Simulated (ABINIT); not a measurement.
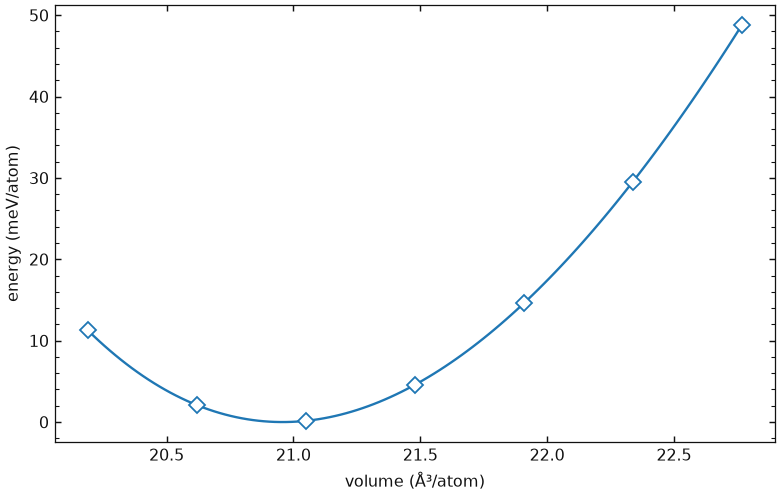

Figure. Energy against volume for In₂Pt, space group Fm-3m (No. 225).

A third-order Birch–Murnaghan fit gives V0 = 20.96 Å³/atom, B0 = 119 GPa and B′ = 5.3. The energy is 11.27 meV/atom at volume 20.19 Å³/atom and 48.77 meV/atom at 22.77 Å³/atom; the lowest computed point is at volume 21.05 Å³/atom (0.15 meV/atom), in a single well.

Calculation (ABINIT 10.8.3): plane-wave DFT, no spin polarisation; energies at scaled volumes of the given cell, shape and fractions fixed, counted from the fit's minimum, third-order Birch-Murnaghan fit. Level: LDA.

k mesh 7×7×7; occupations Fermi–Dirac; smearing width 0.05 eV; potentials JTH PAW LDA v2.0; wave cutoff 598.7 eV; program settings ecut fine grid 1197.3 eV.

The given structure:
```yaml
crystal:
  lattice:
    - [0.00000, 3.18200, 3.18200]
    - [3.18200, 0.00000, 3.18200]
    - [3.18200, 3.18200, 0.00000]
  atoms:
    - { symbol: Pt, position: [0.00000, 0.00000, 0.00000] }
    - { symbol: In, position: [0.75000, 0.75000, 0.75000] }
    - { symbol: In, position: [0.25000, 0.25000, 0.25000] }
```

Caveats: pressures at fixed basis lie under the slope of the energies; spin-orbit coupling left out, heavy elements.

Input of the run:
```
ndtset 7
getwfk -1
scalecart1 3*0.9795861087
scalecart2 3*0.9864848297
scalecart3 3*0.9932883884
scalecart4 3*1.0000000000
scalecart5 3*1.0066227096
scalecart6 3*1.0131594038
scalecart7 3*1.0196128224

pp_dirpath "./"
pseudos "Pt.LDA_PW-JTH.xml, In.LDA_PW-JTH.xml"

acell 3*1.0 Angstrom
rprim
     0.0000000000     3.1820000000     3.1820000000
     3.1820000000     0.0000000000     3.1820000000
     3.1820000000     3.1820000000     0.0000000000
ntypat 2
znucl 78 49
natom 3
typat 1 2 2
xred
     0.0000000000     0.0000000000     0.0000000000
     0.7500000000     0.7500000000     0.7500000000
     0.2500000000     0.2500000000     0.2500000000

ecut 22.0
pawecutdg 44.0

kptopt 1
ngkpt 7 7 7
nshiftk 1
shiftk 0.0 0.0 0.0

ixc 7

nband 22
occopt 3
tsmear 0.05 eV

nstep 100
tolvrs 1.0e-9

iomode 3
prtwf 1
prtden 0
prteig 0
prtebands 0
```

Launched with:
```bash
abinit run.abi > log 2>&1
```

The LDA equation of state behind this (3 atoms in its input) took 4.8 min of wall time on one thread of Arm Neoverse V1. The host was shared with other jobs, which can slow a run.
